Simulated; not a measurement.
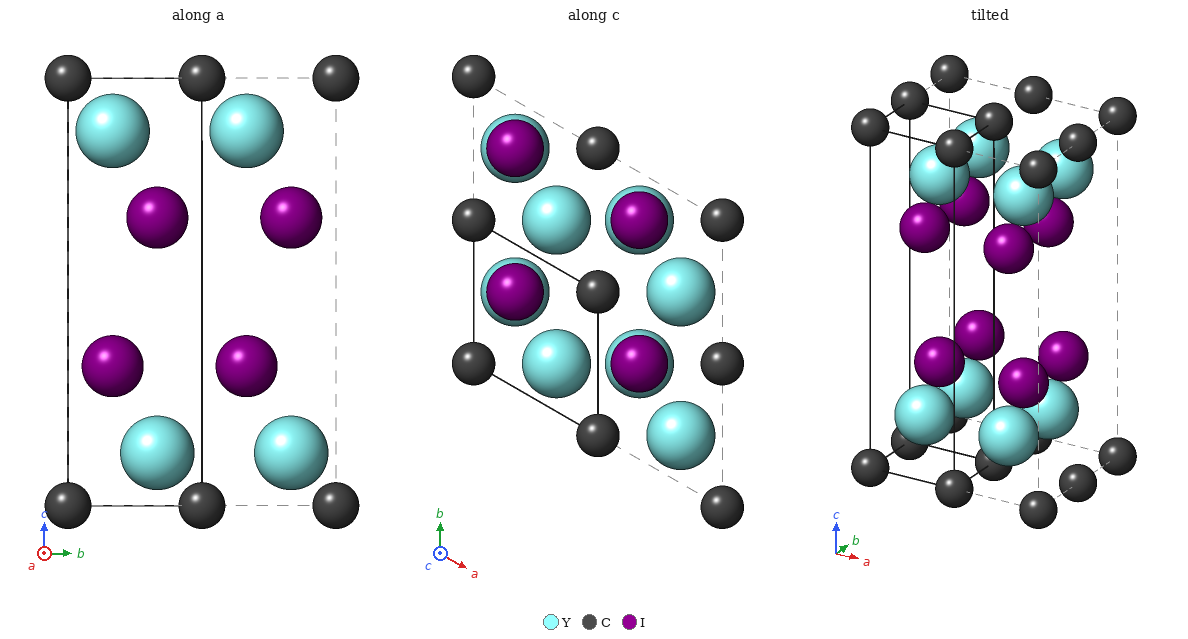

A spheres-only picture of a crystal structure, seen along the a axis, along the c axis and slightly off an axis. A block of 2×2×1 cells is shown, with one conventional unit cell in solid outline.

- The material is Y2C I2.
- It is primitive hexagonal, space group P-3m1 (No. 164).
- In the cell are 2 Y, 1 C, 2 I, which makes 1 formula unit.
- Y is coordinated by three C and three I in a distorted octahedral arrangement. C is linked to six Y in a distorted octahedral arrangement. Each I atom has three Y in a trigonal pyramidal arrangement around it.

It derives from a structure listed in the Materials Project. The structure drawn was relaxed with DFT, PBEsol, plane waves, PAW.

The PBEsol relaxation behind this (5 atoms in its input) needed 21 s of wall time on 2 threads of AMD EPYC 7R13 (Zen 3), with a peak memory of 0.6 GiB. The host was shared, and the program was a development build.
